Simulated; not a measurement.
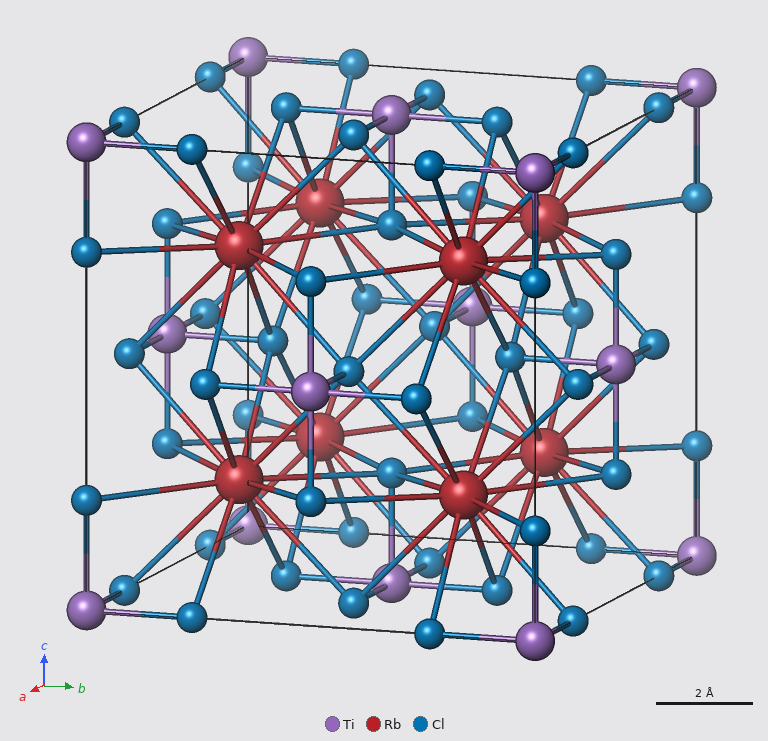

This ball-and-stick model is shown slightly off an axis. One conventional unit cell is framed, with atoms on its boundary repeated. Cell: a = 9.95 Å, b = 9.95 Å, c = 9.95 Å, α = 90.00°, β = 90.00°, γ = 90.00°.

This is a structure as deposited in the Crystallography Open Database, scaled to 100.8 % of the listed volume, not relaxed. An electronic-structure calculation with the program was run on it.

### Summary of the structure:

Composition: Rb₂TiCl₆. Its lattice is face-centred cubic, its space group Fm-3m (No. 225). Cell content: 8 Rb, 4 Ti, 24 Cl, that is 4 formula units. Ti is linked to six Cl in an octahedral arrangement at about 2.3 Å. The Rb atoms are each bonded to twelve Cl in a cuboctahedral arrangement at about 3.5 Å. Cl bonds to four Rb and one Ti in a distorted square pyramidal arrangement (about 3.5 Å to Rb, 2.3 Å to Ti). With all bonds counted the structure is a three-dimensional framework. Leaving out the bonds to Rb, what remains is separate TiCl6 groups.

Setup: DFT, PAW plane waves, r2SCAN; E_cut = 500 eV, k-points about 0.22 Å⁻¹ apart, cold smearing of 0.098 eV, no spin polarisation.

### How large a gap does the method give, if there is one?

A semiconductor at this level, with a gap of 2.49 eV on the k-mesh.

### What net charge does each kind of atom have (Bader)?

Rb +0.89 e; Ti +2.12 e; Cl -0.65 e.

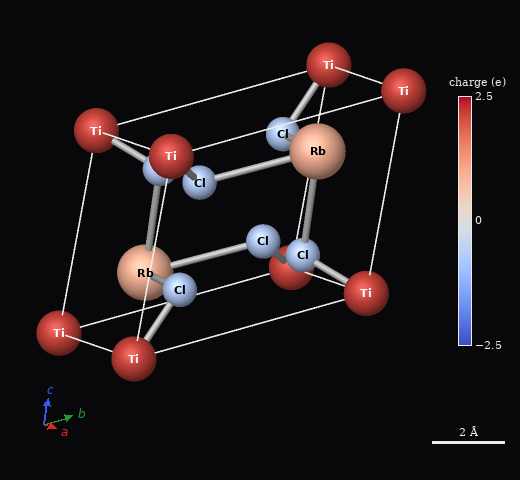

The atoms coloured by those charges. The run's cell of 9 atoms is drawn, so axes and origin can differ from the first picture.

### Can this geometry be taken as optimised?

No. The largest force is 0.16 eV/Å, on Cl. The pressure is 0.7 GPa, so the cell would expand.

Cost: the run behind this (9 atoms in its input) took 89 s of wall time on one thread (processor not recorded). The program was a development build.
